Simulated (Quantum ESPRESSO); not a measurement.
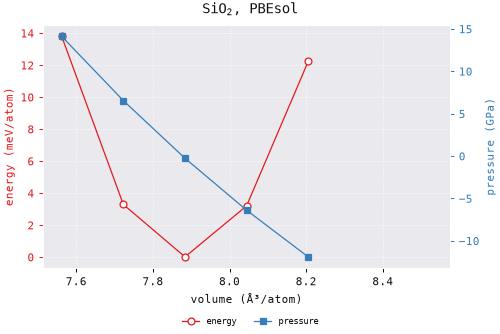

Plotted: energy and pressure against volume for SiO₂, space group P4_2/mnm (No. 136).

Cell as given: a = 4.233 Å, b = 4.233 Å, c = 2.693 Å, α = 90.00°, β = 90.00°, γ = 90.00°; 6 atoms.

Calculation (Quantum ESPRESSO 7.5): plane-wave DFT, no spin polarisation; energies at scaled volumes of the given cell, shape and fractions fixed, counted from the fit's minimum, third-order Birch-Murnaghan fit. Level: PBEsol.

k mesh 6×6×10; occupations Fermi–Dirac; smearing width 0.05 eV; potentials GBRV 1.5 PBEsol; wave cutoff 612.3 eV; density cutoff 4898 eV.

The points at volume 8.3662 Å³/atom and 8.5271 Å³/atom are left out of the plot. What values does the calculation give there?

| volume (Å³/atom) | energy (meV/atom) | pressure (GPa) |
| --- | --- | --- |
| 8.3662 | 26.53 | −16.85 |
| 8.5271 | 45.54 | −21.30 |

Limits of the calculation: the atomic fractions, and in a volume scan the shape, are frozen while scaling, which makes layered, chain and framework solids too stiff.

The PBEsol equation of state behind this (6 atoms in its input) took 2.4 min on 2 MPI ranks of Arm Neoverse V2. Launch command: `OMP_NUM_THREADS=1 mpirun -n 2 pw.x -nk 2 -in pw.in > pw.out`. The host was shared with other jobs, which can slow a run.
